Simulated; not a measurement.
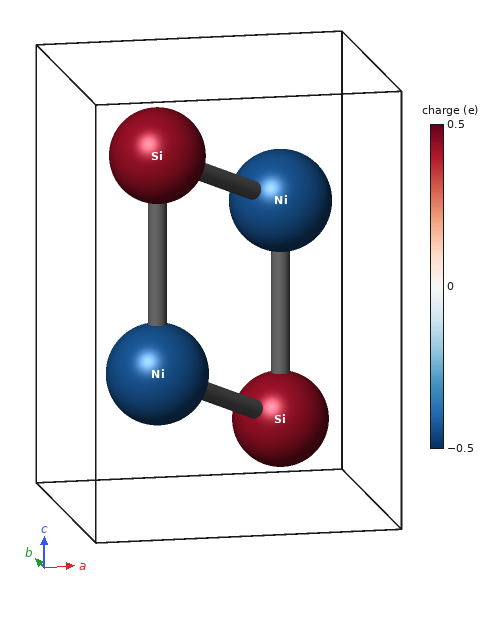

The figure gives a ball-and-stick picture of the atoms, viewed slightly off an axis. The wireframe shows the simulation cell. The atoms of this SiNi cell are coloured by their Bader charge.

Method used: unnamed code, DFT, PAW plane waves, PBE0. It ran with a basis cut at 420 eV, k-grid 3×4×2, Gaussian smearing of 0.042 eV, collinear spins.

**Which element is the most positive, and which the most negative?**

Most positive: Si; most negative: Ni. Charges: about Si +0.4 e; Ni -0.4 e.

Provenance: a structure as deposited in the Crystallography Open Database, scaled to 100.8 % of the listed volume; not relaxed. It went into a calculation with the program.

At this level of theory the cell isn't at rest (stretched, at -7 GPa), so its distances can differ from those at equilibrium, the more so the softer the solid.

The run behind this (4 atoms in its input) needed 42 s on 2 threads (processor not recorded). The program was a development build.
